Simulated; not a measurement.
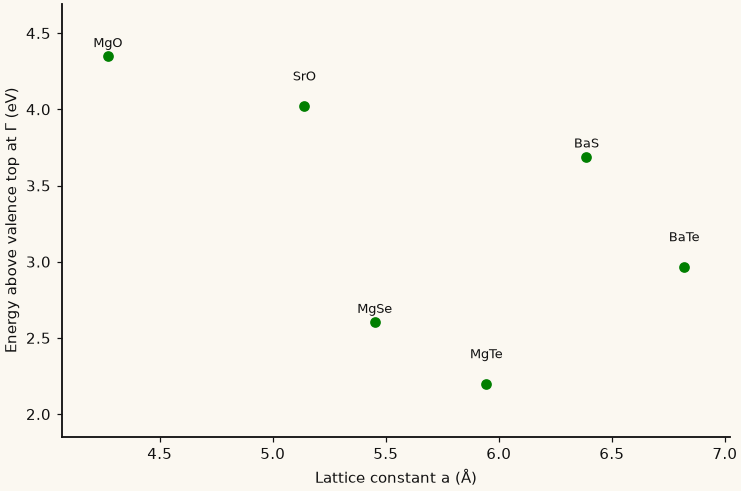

Lowest conduction level at Γ, counted from the valence-band top at Γ, for six rocksalt crystals against the lattice constant, each in its database cell. All by the program (PAW made for the crystal) with PBE, without spin-orbit coupling, no moments; potentials: PAW data sets made for the crystal.

**Does the value at Γ follow the lattice constant?**

No: there is no clear trend (correlation −0.54). More than one element changes from compound to compound, so size isn't the only cause. The lowest value is 2.20 eV (MgTe) and the highest 4.35 eV (MgO).

| compound | a (Å) | k mesh | Γ (eV) | smallest gap found (eV) |
| --- | --- | --- | --- | --- |
| MgO | 4.270 | 10×10×10 | 4.35 | 4.35 |
| SrO | 5.140 | 8×8×8 | 4.02 | 3.31 |
| MgSe | 5.451 | 8×8×8 | 2.60 | 1.82 |
| MgTe | 5.945 | 8×8×8 | 2.20 | 0.45 |
| BaS | 6.388 | 8×8×8 | 3.69 | 2.21 |
| BaTe | 6.820 | 10×10×10 | 2.96 | 1.43 |

LDA, GGA and most meta-GGA functionals understate gaps. Spin-orbit coupling is left out, which matters for Ba, Te and Se. The usual form of MgTe is wurtzite or NiAs-type. In SrO, MgSe, MgTe, BaS and BaTe the smallest gap lies off the points plotted.

Time and hardware: 6 timed runs behind this (inputs of 2 atoms) needed 5 to 40 s of wall time each (median 8 s), on one thread of various Arm Neoverse and Intel Xeon processors (where recorded). Some hosts were shared, so the times are rough. The program was a development build.
